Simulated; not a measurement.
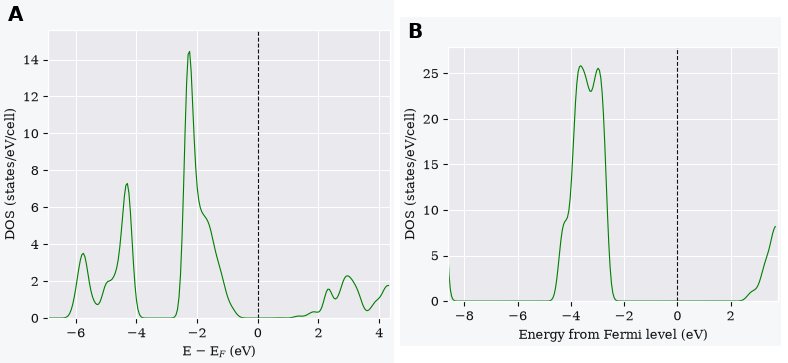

Two computed total densities of states (energies from the Fermi level, put mid-gap where there is a gap; curves built from the levels of the k mesh are broadened by Gaussians of 0.3 to 0.4 eV).

**Match each plot to its system.**
1. CuI, space group I-4m2 (No. 119), 2 atoms in the cell, biaxial (xy) strain +4.6%; r2SCAN, the program
2. CsSrBr3, space group Cmcm (No. 63), 10 atoms in the cell, NaFeF3-63 type type; r2SCAN+rVV10, the program

A is 1 (CuI: gap 1.4 eV, 2 atoms in the cell); B is 2 (CsSrBr3: gap 5.2 eV, 10 atoms in the cell).

Run times: of two timed runs behind this, the shorter took 8.9 s of wall time and the longer 16 s, on 4 threads of AMD EPYC 9R45 (Zen 5) or Arm Neoverse V1. Shared hosts; development build.
